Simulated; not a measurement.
# Geometry relaxation of HfO$_{2}$ (part 1 of 2)

HfO$_{2}$ (slab, 9 atoms in the cell), computed with DFT PBEsol, scalar-relativistic, plane waves, PAW, no spin polarisation.

The structure derives from an entry of the Crystallography Open Database. The input holds or restrains some coordinates. It belongs to a series of runs on one base structure; here: clean slab, lower half held.

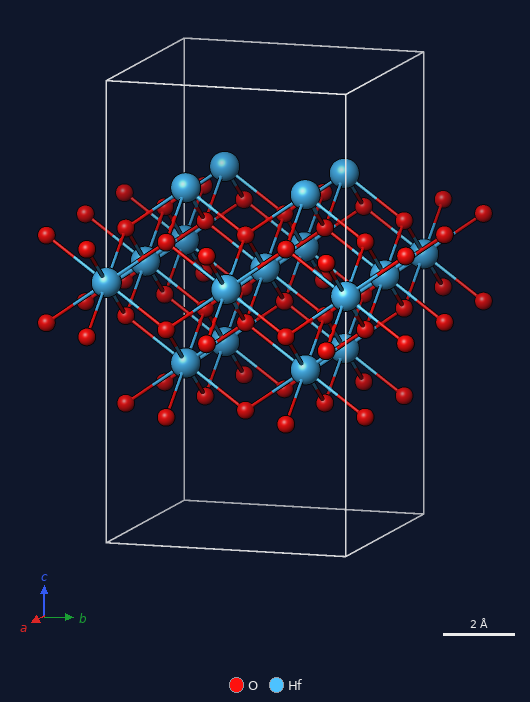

Fig. 1: The structure as given in the input (ball-and-stick view of the 2 × 2 repeat of the cell, with the vacuum cut short, seen slightly off an axis; bonded neighbours outside the cell are drawn too). An atom can appear more than once, as a periodic image.

Summary:

```tsv
quantity	value
outcome	converged under the restraints of the input
electrons treated	114
free energy	−50165.6997 eV
work function, top face	4.98 eV
work function, bottom face	9.32 eV
Fermi energy	1.144 eV
gap on the k-point mesh	none (metallic)
final volume	296.45 Å³
work function (upper face)	4.98 eV
largest force (length of the vector) at the end, held atoms and coordinates included	7.680 eV/Å
hardware	2 threads of Arm Neoverse V2, 128 GiB of memory available, shared host
wall time	1.7 min (CPU time 3.1 min)
peak memory	0.69 GiB
```

Remarks:

Warnings of the run: the exchange-correlation potential is rough where the density is thin. Spin–orbit coupling is left out, which matters for Hf.

Input:
```yaml
crystal:
  lattice:
    - [3.5665804215, 0.0, 0.0]
    - [0.0, 3.5665804215, 0.0]
    - [0.0, 0.0, 23.3048830043]
  atoms:
    - { symbol: O, position: [0.5, 0.0, 0.36473043] }
    - { symbol: O, position: [0.0, 0.5, 0.36473043] }
    - { symbol: Hf, position: [0.5, 0.5, 0.418838258] }
    - { symbol: O, position: [0.0, 0.5, 0.472946086] }
    - { symbol: O, position: [0.5, 0.0, 0.472946086] }
    - { symbol: Hf, position: [0.0, 0.0, 0.527053914] }
    - { symbol: O, position: [0.5, 0.0, 0.581161742] }
    - { symbol: O, position: [0.0, 0.5, 0.581161742] }
    - { symbol: Hf, position: [0.5, 0.5, 0.63526957] }
basis:
  ecutwfc: 420
kpoints:
  mp_grid: { grid: [8, 8, 1] }
hamiltonian:
  xc: pbesol
scf:
  occupations: { method: gaussian, width: 0.05 }
output:
  forces: true
  eigenvalues: true
  write_density: true
  write_potential: true
  elf: true
  volumetric_format: npy
relax:
  adjacent_minimum: "off"
  f_tol: 0.03
  max_steps: 70
  constraints: [{ sites: [0, 1, 2, 3, 4] }]
efield:
  axis: 3
  dipole_correction: true
  ramp_width: 0.04
```

Run as:
```bash
dft run input.yaml --threads 2 --pin off --max-ram 5120MiB --backend cpu --events-out ev --progress --plain --runs-dir out
```

Output:
```
Engine: dft, aarch64-unknown-linux-gnu
Pseudopotentials: kind: paw
Pseudopotential: O, paw, valence charge 6, recommended cutoff 420 eV (normal), O.paw
Pseudopotential: Hf, paw, valence charge 26, recommended cutoff 420 eV (normal), Hf.paw
Functional definition: PBEsol
  exchange = pbesol_x
  correlation = pbesol_c
Crystal: 9 atoms, lattice volume = 296.450 Å³
Basis set: ecut = 420 eV, 5801 PW (Γ), exchange–correlation on 48×48×320 points (8 copies of the dense FFT grid, shifted against one another)
Bands: 69, of which v1, the nominal top of the filled ones, is band 57 counted from 1 (56 counted from 0)
Symmetry: 8 space group operations
Space group: P4mm (ITA 99), of the structure as read, at distance tolerance 6.7e-5 Å
k-points: 15 of 64
Non-local potential: O, projectors of the file, l = 0: 2, l = 1: 2, l = 2: 1
Non-local potential: Hf, projectors of the file, l = 0: 3, l = 1: 2, l = 2: 2, l = 3: 3
PAW form: soft (Blöchl's): semilocal exchange-correlation on the pseudo side does not see the compensation charge
PAW frozen core: O, regenerated for the run's functional, and the local potential with it (the file was generated under x = pbe(κ = 0.804, μ = 0.2195149727645171), c = pbe(β = 0.06672455060314922))
PAW frozen core: Hf, regenerated for the run's functional, and the local potential with it (the file was generated under x = pbe(κ = 0.804, μ = 0.2195149727645171), c = pbe(β = 0.06672455060314922))
PAW one-centre angular grid: O, 110 points (default); XC on 64 Gauss nodes
PAW one-centre angular grid: Hf, 590 points (default); XC on 64 Gauss nodes
Initial density: superposition of atomic densities (neutral atoms: chi_scale 0, normalization atom), corrected by the library's trained network
Initial wavefunctions: pseudopotential atomic-orbital guess
Functional: x = pbesol(κ = 0.804, μ = 0.12345679012345678), c = pbesol(β = 0.046)
SCF iter   1: F=—  HF=-50164.983987 eV  |F-HF|=—  |Δ(HF+E_count)|=         —  Δρ=9.69e-3  dr2=1.19e0  ethr=1.77e-3  p=0.274 e·Å  D=1.67e-1 V/Å  ΔV_dip=-3.90 eV  dr2_dipole=5.24e-1  V_vac-E_F(+/−)=5.33/9.23 eV  ⟨swp⟩=7.3  Hψ=4139  notcnv=0  defer=42
efield: sawtooth ramp at fractional position 0.9800 (placed from the atoms, in the widest stretch of the axis that holds none; the zero of the levels goes with the place), width 0.0400; the density the first Hamiltonian is built on has a dipole p = 0.274 e·Å; the dipole correction subtracts the counter field D = 1.67e-1 V/Å, which shifts the + side's vacuum level by -3.90 eV against the − side's; the planar-averaged density in the ramp window peaks in size at 5.8e-5 e/Å³
preconditioner: auto → LDOS  [insulator: Δε(μ)=0.077 eV  Ē_g=16.575 eV  σ=0.050 eV  W_gap=0.66  n_scr=60 (ndim 8)  ℏωp=22.4 eV  f_vac=0.595  D(μ)=4.94/eV (n_scr^D=12)  ε∞_Penn≈2.8  β→1.0]
SCF iter   2: F=—  HF=-50165.040004 eV  |F-HF|=—  |Δ(HF+E_count)|=   5.60e-2  Δρ=1.55e-2  dr2=5.84e-1  ethr=1.04e-3  p=0.330 e·Å  D=2.02e-1 V/Å  ΔV_dip=-4.70 eV  dr2_dipole=8.38e-3  V_vac-E_F(+/−)=4.94/9.64 eV  ⟨swp⟩=2.7  Hψ=1973  notcnv=0  defer=97
SCF iter   3: F=—  HF=-50164.902906 eV  |F-HF|=—  |Δ(HF+E_count)|=   1.37e-1  Δρ=2.85e-3  dr2=4.88e-2  ethr=5.12e-4  p=0.327 e·Å  D=2.00e-1 V/Å  ΔV_dip=-4.66 eV  dr2_dipole=1.12e-2  V_vac-E_F(+/−)=4.96/9.62 eV  ⟨swp⟩=2.2  Hψ=1682  notcnv=0  defer=97
SCF iter   4: F=—  HF=-50164.897477 eV  |F-HF|=—  |Δ(HF+E_count)|=   5.43e-3  Δρ=9.53e-4  dr2=3.69e-3  ethr=4.28e-5  p=0.324 e·Å  D=1.98e-1 V/Å  ΔV_dip=-4.61 eV  dr2_dipole=7.81e-5  V_vac-E_F(+/−)=4.96/9.57 eV  ⟨swp⟩=2.1  Hψ=1655  notcnv=0  defer=96
SCF iter   5: F=—  HF=-50164.897633 eV  |F-HF|=—  |Δ(HF+E_count)|=   1.56e-4  Δρ=4.57e-4  dr2=8.40e-4  ethr=3.24e-6  p=0.325 e·Å  D=1.98e-1 V/Å  ΔV_dip=-4.62 eV  dr2_dipole=1.18e-4  V_vac-E_F(+/−)=4.94/9.56 eV  ⟨swp⟩=2.0  Hψ=1768  notcnv=0  defer=96
SCF iter   6: F=—  HF=-50164.897502 eV  |F-HF|=—  |Δ(HF+E_count)|=   1.31e-4  Δρ=2.54e-4  dr2=6.19e-4  ethr=7.37e-7  p=0.326 e·Å  D=1.99e-1 V/Å  ΔV_dip=-4.63 eV  dr2_dipole=2.69e-4  V_vac-E_F(+/−)=4.93/9.56 eV  ⟨swp⟩=2.8  Hψ=2055  notcnv=0  defer=96
SCF iter   7: F=—  HF=-50164.897502 eV  |F-HF|=—  |Δ(HF+E_count)|=   3.40e-7  Δρ=1.34e-4  dr2=4.62e-5  ethr=5.43e-7  p=0.326 e·Å  D=1.99e-1 V/Å  ΔV_dip=-4.64 eV  dr2_dipole=4.16e-9  V_vac-E_F(+/−)=4.93/9.56 eV  ⟨swp⟩=2.1  Hψ=1392  notcnv=0  defer=96
SCF iter   8: F=-50164.897499 eV  HF=-50164.897507 eV  |F-HF|=7.83e-6  |Δ(HF+E_count)|=   4.68e-6  Δρ=4.96e-5  dr2=1.63e-5  ethr=1.97e-8  p=0.326 e·Å  D=1.99e-1 V/Å  ΔV_dip=-4.64 eV  dr2_dipole=5.70e-6  V_vac-E_F(+/−)=4.92/9.56 eV  ⟨swp⟩=24.3  Hψ=13368  notcnv=0
SCF 1 converged in 8 iterations: F = -50164.897499 eV  dr2 = 1.63e-5
  greatest PAW one-centre occupation: 0.999 electrons in one spin orbital (limit 2), on the Hf atom at site 5 (counted from 0), in its partial waves of l = 3
relax step   1: F+E_penalty+E_count = -50164.89749934 eV  Δ(F+E_penalty+E_count) = +0.000e0 eV  max|allowed force component| = 3.424e0 eV/Å  Δτ_max = 0.0000 Å  (8 SCF iters, dr2 threshold 2.25e-5 eV, accepted)
Initial density: handed on by an earlier stage of this run
Initial wavefunctions: those handed on with the density
iter 1 solved again at ethr=1.05e-3 eV; its pass at ethr=3.10e-3 eV (dr2=1.19e0 eV) is discarded
SCF iter   1: F=—  HF=-50165.675911 eV  |F-HF|=—  |Δ(HF+E_count)|=         —  Δρ=1.15e-2  dr2=1.19e0  ethr=1.05e-3  p=0.326 e·Å  D=1.99e-1 V/Å  ΔV_dip=-4.64 eV  dr2_dipole=2.44e-1  V_vac-E_F(+/−)=4.73/9.37 eV  ⟨swp⟩=1.1  Hψ=4028  notcnv=0  defer=56
efield: sawtooth ramp at fractional position 0.9800 (handed on by an earlier solve), width 0.0400; the density the first Hamiltonian is built on has a dipole p = 0.326 e·Å; the dipole correction subtracts the counter field D = 1.99e-1 V/Å, which shifts the + side's vacuum level by -4.64 eV against the − side's; the planar-averaged density in the ramp window peaks in size at 2.7e-6 e/Å³
preconditioner: auto → LDOS  [insulator: Δε(μ)=0.073 eV  Ē_g=16.816 eV  σ=0.050 eV  W_gap=0.64  n_scr=60 (ndim 8)  ℏωp=22.4 eV  f_vac=0.603  D(μ)=5.86/eV (n_scr^D=34)  ε∞_Penn≈2.8  β→1.0]
SCF iter   2: F=—  HF=-50165.599691 eV  |F-HF|=—  |Δ(HF+E_count)|=   7.62e-2  Δρ=6.70e-3  dr2=3.09e-1  ethr=1.04e-3  p=0.327 e·Å  D=2.00e-1 V/Å  ΔV_dip=-4.65 eV  dr2_dipole=6.00e-2  V_vac-E_F(+/−)=4.84/9.50 eV  ⟨swp⟩=3.2  Hψ=1758  notcnv=0  defer=56
SCF iter   3: F=—  HF=-50165.607664 eV  |F-HF|=—  |Δ(HF+E_count)|=   7.97e-3  Δρ=4.87e-3  dr2=4.72e-1  ethr=2.71e-4  p=0.321 e·Å  D=1.96e-1 V/Å  ΔV_dip=-4.57 eV  dr2_dipole=1.87e-1  V_vac-E_F(+/−)=4.89/9.46 eV  ⟨swp⟩=3.5  Hψ=2175  notcnv=0  defer=91
SCF iter   4: F=—  HF=-50165.582673 eV  |F-HF|=—  |Δ(HF+E_count)|=   2.50e-2  Δρ=1.07e-3  dr2=1.63e-2  ethr=2.71e-4  p=0.319 e·Å  D=1.94e-1 V/Å  ΔV_dip=-4.53 eV  dr2_dipole=1.88e-3  V_vac-E_F(+/−)=4.95/9.48 eV  ⟨swp⟩=2.5  Hψ=1494  notcnv=0  defer=91
SCF iter   5: F=—  HF=-50165.582969 eV  |F-HF|=—  |Δ(HF+E_count)|=   2.96e-4  Δρ=6.30e-4  dr2=1.48e-2  ethr=1.43e-5  p=0.314 e·Å  D=1.92e-1 V/Å  ΔV_dip=-4.47 eV  dr2_dipole=6.95e-3  V_vac-E_F(+/−)=5.00/9.47 eV  ⟨swp⟩=2.9  Hψ=1739  notcnv=0  defer=91
SCF iter   6: F=—  HF=-50165.582567 eV  |F-HF|=—  |Δ(HF+E_count)|=   4.02e-4  Δρ=3.25e-4  dr2=3.83e-3  ethr=1.30e-5  p=0.312 e·Å  D=1.90e-1 V/Å  ΔV_dip=-4.44 eV  dr2_dipole=1.83e-3  V_vac-E_F(+/−)=5.03/9.47 eV  ⟨swp⟩=1.0  Hψ=956  notcnv=0  defer=91
SCF iter   7: F=—  HF=-50165.582513 eV  |F-HF|=—  |Δ(HF+E_count)|=   5.35e-5  Δρ=1.39e-4  dr2=1.17e-4  ethr=3.36e-6  p=0.310 e·Å  D=1.89e-1 V/Å  ΔV_dip=-4.41 eV  dr2_dipole=4.60e-5  V_vac-E_F(+/−)=5.06/9.47 eV  ⟨swp⟩=2.0  Hψ=1085  notcnv=0  defer=91
SCF iter   8: F=—  HF=-50165.582566 eV  |F-HF|=—  |Δ(HF+E_count)|=   5.29e-5  Δρ=1.14e-4  dr2=2.56e-4  ethr=1.03e-7  p=0.309 e·Å  D=1.89e-1 V/Å  ΔV_dip=-4.40 eV  dr2_dipole=8.83e-5  V_vac-E_F(+/−)=5.06/9.46 eV  ⟨swp⟩=2.2  Hψ=1799  notcnv=0  defer=91
SCF iter   9: F=-50165.582484 eV  HF=-50165.582567 eV  |F-HF|=8.28e-5  |Δ(HF+E_count)|=   9.84e-7  Δρ=5.32e-5  dr2=6.52e-5  ethr=8.77e-8  p=0.309 e·Å  D=1.89e-1 V/Å  ΔV_dip=-4.40 eV  dr2_dipole=2.26e-5  V_vac-E_F(+/−)=5.07/9.47 eV  ⟨swp⟩=23.2  Hψ=13468  notcnv=0
SCF 2 converged in 9 iterations: F = -50165.582484 eV  dr2 = 6.52e-5
  Residual-converged pass: ⟨swp⟩=1.0  Hψ=1095  notcnv=0  max |occ|·‖R‖ = 6.9e-9 eV (tolerance 1.0e-8 eV)  dr2=6.52e-5  dr2_onsite=1.80e-6  max |Δocc| = 6.5e-11
relax step   2: F+E_penalty+E_count = -50165.58248416 eV  Δ(F+E_penalty+E_count) = -6.850e-1 eV  max|allowed force component| = 1.922e0 eV/Å  Δτ_max = 0.1964 Å  (9 SCF iters, dr2 threshold 1.00e-4 eV, accepted)
iter 1 solved again at ethr=2.84e-4 eV; its pass at ethr=3.10e-3 eV (dr2=3.24e-1 eV) is discarded
SCF iter   1: F=—  HF=-50165.755711 eV  |F-HF|=—  |Δ(HF+E_count)|=         —  Δρ=6.42e-3  dr2=3.22e-1  ethr=2.84e-4  p=0.309 e·Å  D=1.89e-1 V/Å  ΔV_dip=-4.40 eV  dr2_dipole=2.54e-4  V_vac-E_F(+/−)=4.95/9.34 eV  ⟨swp⟩=2.0  Hψ=3325  notcnv=0  defer=90
efield: sawtooth ramp at fractional position 0.9800 (handed on by an earlier solve), width 0.0400; the density the first Hamiltonian is built on has a dipole p = 0.309 e·Å; the dipole correction subtracts the counter field D = 1.89e-1 V/Å, which shifts the + side's vacuum level by -4.40 eV against the − side's; the planar-averaged density in the ramp window peaks in size at 3.3e-6 e/Å³
preconditioner: auto → LDOS  [insulator: Δε(μ)=0.126 eV  Ē_g=16.931 eV  σ=0.050 eV  W_gap=0.68  n_scr=60 (ndim 8)  ℏωp=22.4 eV  f_vac=0.602  D(μ)=4.46/eV (n_scr^D=12)  ε∞_Penn≈2.8  β→1.0]
SCF iter   2: F=—  HF=-50165.708780 eV  |F-HF|=—  |Δ(HF+E_count)|=   4.69e-2  Δρ=5.26e-3  dr2=2.39e-1  ethr=2.83e-4  p=0.313 e·Å  D=1.91e-1 V/Å  ΔV_dip=-4.45 eV  dr2_dipole=2.83e-2  V_vac-E_F(+/−)=4.91/9.36 eV  ⟨swp⟩=4.0  Hψ=2096  notcnv=0  defer=90
SCF iter   3: F=—  HF=-50165.677817 eV  |F-HF|=—  |Δ(HF+E_count)|=   3.10e-2  Δρ=2.21e-3  dr2=3.72e-2  ethr=2.10e-4  p=0.306 e·Å  D=1.87e-1 V/Å  ΔV_dip=-4.36 eV  dr2_dipole=1.00e-2  V_vac-E_F(+/−)=4.93/9.29 eV  ⟨swp⟩=3.3  Hψ=1611  notcnv=0  defer=90
SCF iter   4: F=—  HF=-50165.674994 eV  |F-HF|=—  |Δ(HF+E_count)|=   2.82e-3  Δρ=9.93e-4  dr2=9.09e-3  ethr=3.27e-5  p=0.307 e·Å  D=1.87e-1 V/Å  ΔV_dip=-4.36 eV  dr2_dipole=2.60e-3  V_vac-E_F(+/−)=4.94/9.30 eV  ⟨swp⟩=2.9  Hψ=1765  notcnv=0  defer=90
SCF iter   5: F=—  HF=-50165.675684 eV  |F-HF|=—  |Δ(HF+E_count)|=   6.90e-4  Δρ=9.34e-4  dr2=2.21e-3  ethr=7.97e-6  p=0.306 e·Å  D=1.87e-1 V/Å  ΔV_dip=-4.35 eV  dr2_dipole=1.88e-5  V_vac-E_F(+/−)=4.95/9.30 eV  ⟨swp⟩=2.7  Hψ=1659  notcnv=0  defer=90
SCF iter   6: F=—  HF=-50165.675277 eV  |F-HF|=—  |Δ(HF+E_count)|=   4.07e-4  Δρ=1.75e-4  dr2=9.37e-5  ethr=1.94e-6  p=0.306 e·Å  D=1.87e-1 V/Å  ΔV_dip=-4.35 eV  dr2_dipole=1.56e-6  V_vac-E_F(+/−)=4.95/9.30 eV  ⟨swp⟩=2.9  Hψ=1711  notcnv=0  defer=90
SCF iter   7: F=—  HF=-50165.675402 eV  |F-HF|=—  |Δ(HF+E_count)|=   1.25e-4  Δρ=9.81e-5  dr2=4.09e-5  ethr=8.22e-8  p=0.305 e·Å  D=1.86e-1 V/Å  ΔV_dip=-4.34 eV  dr2_dipole=4.15e-6  V_vac-E_F(+/−)=4.96/9.30 eV  ⟨swp⟩=25.9  Hψ=14531  notcnv=0
SCF iter   8: F=-50165.675395 eV  HF=-50165.675392 eV  |F-HF|=3.29e-6  |Δ(HF+E_count)|=   1.05e-5  Δρ=4.00e-5  dr2=8.63e-6  ethr=3.59e-8  p=0.305 e·Å  D=1.86e-1 V/Å  ΔV_dip=-4.34 eV  dr2_dipole=1.02e-6  V_vac-E_F(+/−)=4.96/9.30 eV  ⟨swp⟩=14.9  Hψ=11466  notcnv=0
SCF 3 converged in 8 iterations: F = -50165.675395 eV  dr2 = 8.63e-6
  greatest PAW one-centre occupation: 0.999 electrons in one spin orbital (limit 2), on the Hf atom at site 2 (counted from 0), in its partial waves of l = 3
relax step   3: F+E_penalty+E_count = -50165.67539505 eV  Δ(F+E_penalty+E_count) = -9.291e-2 eV  max|allowed force component| = 8.938e-1 eV/Å  Δτ_max = 0.0921 Å  (8 SCF iters, dr2 threshold 1.00e-4 eV, accepted)
SCF iter   1: F=—  HF=-50165.714192 eV  |F-HF|=—  |Δ(HF+E_count)|=         —  Δρ=3.52e-3  dr2=1.02e-1  ethr=1.26e-3  p=0.305 e·Å  D=1.86e-1 V/Å  ΔV_dip=-4.34 eV  dr2_dipole=2.04e-2  V_vac-E_F(+/−)=4.95/9.29 eV  ⟨swp⟩=4.3  Hψ=2198  notcnv=0  defer=89
efield: sawtooth ramp at fractional position 0.9800 (handed on by an earlier solve), width 0.0400; the density the first Hamiltonian is built on has a dipole p = 0.305 e·Å; the dipole correction subtracts the counter field D = 1.86e-1 V/Å, which shifts the + side's vacuum level by -4.34 eV against the − side's; the planar-averaged density in the ramp window peaks in size at 3.2e-6 e/Å³
preconditioner: auto → LDOS  [insulator: Δε(μ)=0.103 eV  Ē_g=16.997 eV  σ=0.050 eV  W_gap=0.62  n_scr=60 (ndim 8)  ℏωp=22.4 eV  f_vac=0.604  D(μ)=4.81/eV (n_scr^D=12)  ε∞_Penn≈2.7  β→1.0]
SCF iter   2: F=—  HF=-50165.700502 eV  |F-HF|=—  |Δ(HF+E_count)|=   1.37e-2  Δρ=1.69e-3  dr2=1.81e-2  ethr=8.97e-5  p=0.305 e·Å  D=1.86e-1 V/Å  ΔV_dip=-4.33 eV  dr2_dipole=3.11e-3  V_vac-E_F(+/−)=4.99/9.33 eV  ⟨swp⟩=2.5  Hψ=1899  notcnv=0  defer=90
SCF iter   3: F=—  HF=-50165.698534 eV  |F-HF|=—  |Δ(HF+E_count)|=   1.97e-3  Δρ=5.89e-4  dr2=3.41e-3  ethr=1.59e-5  p=0.306 e·Å  D=1.87e-1 V/Å  ΔV_dip=-4.36 eV  dr2_dipole=1.25e-3  V_vac-E_F(+/−)=4.98/9.34 eV  ⟨swp⟩=2.9  Hψ=1987  notcnv=0  defer=90
SCF iter   4: F=—  HF=-50165.698247 eV  |F-HF|=—  |Δ(HF+E_count)|=   2.87e-4  Δρ=2.42e-4  dr2=7.68e-4  ethr=2.99e-6  p=0.306 e·Å  D=1.86e-1 V/Å  ΔV_dip=-4.35 eV  dr2_dipole=3.03e-4  V_vac-E_F(+/−)=4.98/9.33 eV  ⟨swp⟩=2.4  Hψ=1647  notcnv=0  defer=90
SCF iter   5: F=—  HF=-50165.698384 eV  |F-HF|=—  |Δ(HF+E_count)|=   1.37e-4  Δρ=3.68e-4  dr2=4.58e-4  ethr=6.74e-7  p=0.305 e·Å  D=1.86e-1 V/Å  ΔV_dip=-4.34 eV  dr2_dipole=1.34e-5  V_vac-E_F(+/−)=4.98/9.33 eV  ⟨swp⟩=2.7  Hψ=1649  notcnv=0  defer=90
SCF iter   6: F=-50165.698292 eV  HF=-50165.698291 eV  |F-HF|=1.18e-6  |Δ(HF+E_count)|=   9.30e-5  Δρ=4.48e-5  dr2=1.39e-5  ethr=8.77e-8  p=0.305 e·Å  D=1.86e-1 V/Å  ΔV_dip=-4.34 eV  dr2_dipole=1.82e-6  V_vac-E_F(+/−)=4.98/9.32 eV  ⟨swp⟩=23.5  Hψ=14327  notcnv=0
SCF 4 converged in 6 iterations: F = -50165.698292 eV  dr2 = 1.39e-5
relax step   4: F+E_penalty+E_count = -50165.69829237 eV  Δ(F+E_penalty+E_count) = -2.290e-2 eV  max|allowed force component| = 9.902e-2 eV/Å  Δτ_max = 0.0611 Å  (6 SCF iters, dr2 threshold 1.00e-4 eV, accepted)
SCF iter   1: F=—  HF=-50165.700418 eV  |F-HF|=—  |Δ(HF+E_count)|=         —  Δρ=8.47e-4  dr2=3.15e-3  ethr=5.48e-5  p=0.305 e·Å  D=1.86e-1 V/Å  ΔV_dip=-4.34 eV  dr2_dipole=4.51e-4  V_vac-E_F(+/−)=4.99/9.33 eV  ⟨swp⟩=2.4  Hψ=2074  notcnv=0  defer=89
efield: sawtooth ramp at fractional position 0.9800 (handed on by an earlier solve), width 0.0400; the density the first Hamiltonian is built on has a dipole p = 0.305 e·Å; the dipole correction subtracts the counter field D = 1.86e-1 V/Å, which shifts the + side's vacuum level by -4.34 eV against the − side's; the planar-averaged density in the ramp window peaks in size at 3.5e-6 e/Å³
preconditioner: auto → LDOS  [insulator: Δε(μ)=0.112 eV  Ē_g=16.964 eV  σ=0.050 eV  W_gap=0.61  n_scr=60 (ndim 8)  ℏωp=22.4 eV  f_vac=0.604  D(μ)=4.19/eV (n_scr^D=10)  ε∞_Penn≈2.7  β→1.0]
SCF iter   2: F=—  HF=-50165.699845 eV  |F-HF|=—  |Δ(HF+E_count)|=   5.73e-4  Δρ=3.92e-4  dr2=7.37e-4  ethr=2.76e-6  p=0.305 e·Å  D=1.86e-1 V/Å  ΔV_dip=-4.34 eV  dr2_dipole=9.94e-5  V_vac-E_F(+/−)=4.98/9.32 eV  ⟨swp⟩=2.5  Hψ=1927  notcnv=0  defer=89
SCF iter   3: F=—  HF=-50165.699803 eV  |F-HF|=—  |Δ(HF+E_count)|=   4.19e-5  Δρ=1.39e-4  dr2=1.01e-4  ethr=6.47e-7  p=0.305 e·Å  D=1.86e-1 V/Å  ΔV_dip=-4.34 eV  dr2_dipole=1.35e-8  V_vac-E_F(+/−)=4.98/9.33 eV  ⟨swp⟩=3.0  Hψ=1939  notcnv=0  defer=89
SCF iter   4: F=—  HF=-50165.699783 eV  |F-HF|=—  |Δ(HF+E_count)|=   1.97e-5  Δρ=3.75e-5  dr2=6.90e-6  ethr=8.85e-8  p=0.305 e·Å  D=1.86e-1 V/Å  ΔV_dip=-4.34 eV  dr2_dipole=1.46e-7  V_vac-E_F(+/−)=4.98/9.32 eV  ⟨swp⟩=2.8  Hψ=1841  notcnv=0  defer=89
SCF iter   5: F=—  HF=-50165.699743 eV  |F-HF|=—  |Δ(HF+E_count)|=   4.05e-5  Δρ=1.80e-5  dr2=1.54e-6  ethr=6.05e-9  p=0.305 e·Å  D=1.86e-1 V/Å  ΔV_dip=-4.34 eV  dr2_dipole=1.83e-7  V_vac-E_F(+/−)=4.98/9.32 eV  ⟨swp⟩=3.1  Hψ=2189  notcnv=0  defer=89
SCF iter   6: F=—  HF=-50165.699743 eV  |F-HF|=—  |Δ(HF+E_count)|=   4.89e-7  Δρ=8.05e-6  dr2=6.12e-7  ethr=1.35e-9  p=0.305 e·Å  D=1.86e-1 V/Å  ΔV_dip=-4.34 eV  dr2_dipole=1.92e-7  V_vac-E_F(+/−)=4.98/9.32 eV  ⟨swp⟩=2.3  Hψ=1673  notcnv=0  defer=89
SCF iter   7: F=—  HF=-50165.699744 eV  |F-HF|=—  |Δ(HF+E_count)|=   4.65e-7  Δρ=6.07e-6  dr2=2.18e-7  ethr=5.37e-10  p=0.305 e·Å  D=1.86e-1 V/Å  ΔV_dip=-4.34 eV  dr2_dipole=4.27e-8  V_vac-E_F(+/−)=4.98/9.32 eV  ⟨swp⟩=2.3  Hψ=1488  notcnv=0  defer=89
SCF iter   8: F=-50165.699744 eV  HF=-50165.699744 eV  |F-HF|=1.33e-7  |Δ(HF+E_count)|=   9.91e-9  Δρ=3.14e-6  dr2=4.27e-8  ethr=8.77e-11  p=0.305 e·Å  D=1.86e-1 V/Å  ΔV_dip=-4.34 eV  dr2_dipole=7.37e-9  V_vac-E_F(+/−)=4.98/9.32 eV  ⟨swp⟩=20.3  Hψ=10366  notcnv=0
SCF 5 converged in 8 iterations: F = -50165.699744 eV  dr2 = 4.27e-8
relax step   5: F+E_penalty+E_count = -50165.69974370 eV  Δ(F+E_penalty+E_count) = -1.451e-3 eV  max|allowed force component| = 1.237e-2 eV/Å  Δτ_max = 0.0152 Å  (8 SCF iters, accepted)
```
